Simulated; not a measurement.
```
CELL_PARAMETERS angstrom
4.17598 0.00000 0.00000
0.00000 4.17598 0.00000
0.00000 0.00000 6.05286
ATOMIC_POSITIONS crystal
As 0.50000 0.00000 0.24200
As 0.00000 0.50000 0.75800
Mn 0.50000 0.50000 0.00000
Mn 0.00000 0.00000 0.00000
Li 0.50000 0.50000 0.50000
Li 0.00000 0.00000 0.50000
```

Space group P4/nmm; not relaxed (largest force 0.8 eV/Å); computed pressure about −4 GPa in this cell; the SCF solution may not be the lowest one; the program warned that another magnetic order may lie lower; spin-polarised.

Theory: Kohn-Sham DFT of a periodic cell, PBEsol, built-in PAW.

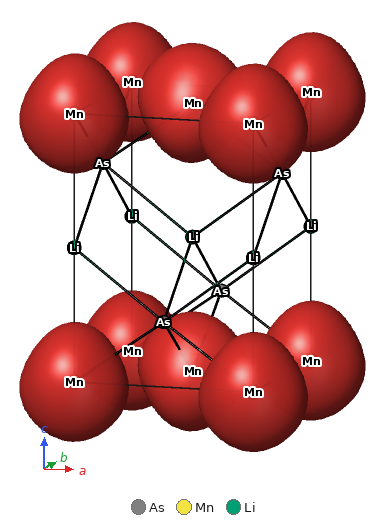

LiMnAs. Isosurfaces of the magnetisation density (up minus down) at +0.05 (red) and −0.05 e/Å³ (blue), seen slightly off an axis. Sticks mark near contacts.

The density is the valence pseudo-density of a PAW calculation; it isn't the true density close to the nuclei.

Question: Which atoms carry the moments, and with what signs?

Answer: The largest spin moments sit on Mn: +3.4 μB (×2) in one cell of 6 atoms, with smaller moments on other sites: As (up to −0.05 μB): parallel moments (a ferromagnetic arrangement) in this solution. The cell of the calculation (6 atoms) carries 7.5 μB of net spin moment. Only one sign reaches the isovalue.

Time and hardware: a run of the PBEsol single point behind this (6 atoms in its input) needed 28 s of wall time on one thread of Intel Xeon at 2.3 GHz, with a peak memory of 0.59 GiB. The command was `dft run input.yaml --threads 1 --pin off --max-ram 3584MiB --backend cpu --events-out ev --progress --plain --runs-dir out`. The host was shared, so the time is rough. The program was a development build.
